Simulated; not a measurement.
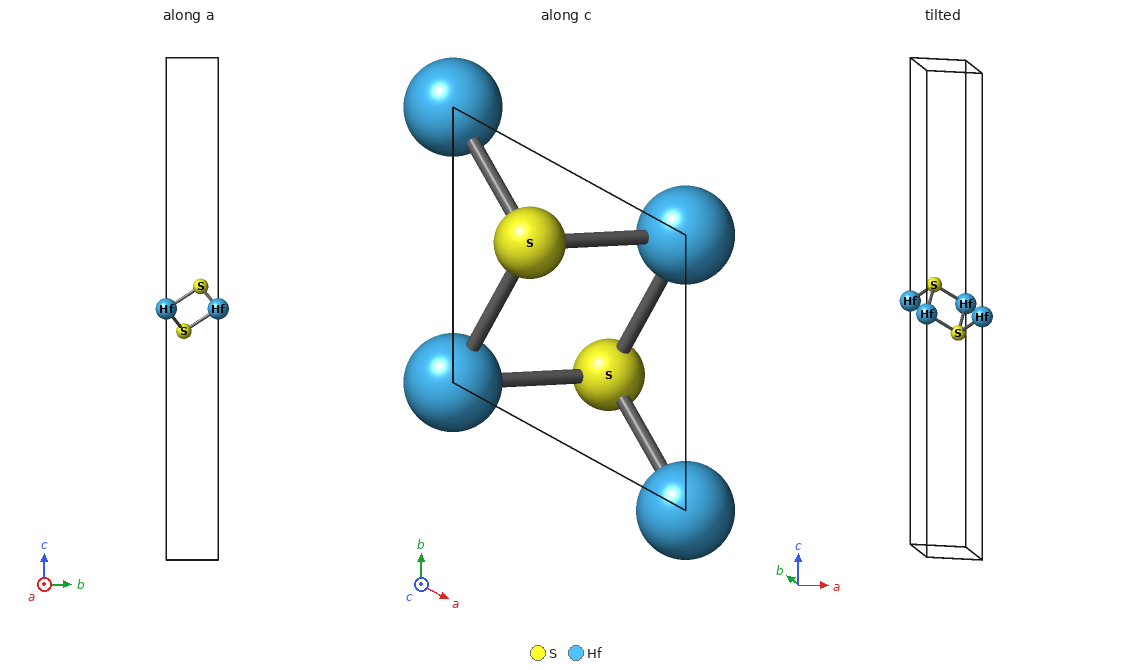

The crystal in a ball-and-stick representation, seen along the a axis, along the c axis and slightly off an axis. One simulation cell is framed, with atoms on its boundary repeated.

Caption:

- Its composition is HfS2.
- Cell content 1 Hf, 2 S; Z = 1.
- Around each S lie three Hf in a trigonal pyramidal arrangement. Hf sits among six S in an octahedral arrangement. Some metal-metal contacts may not be counted.
- The contacts within bonding distance build HfS2 layers parallel to (001).

The cell started as a structure based on an entry of the Materials Project, from which a slab or single sheet was cut. The cell was then strained or its atoms displaced on purpose. The atoms were relaxed in a fixed cell with DFT PBE+D3(BJ), scalar-relativistic, plane waves, PAW.

A run of the PBE+D3(BJ) relaxation behind this (3 atoms in its input) needed 4.8 min (wall time) on one thread of Intel Xeon at 2.5 GHz (Skylake/Cascade Lake), with a peak memory of 0.71 GiB. The host was shared, so the time is rough. The program was a development build.
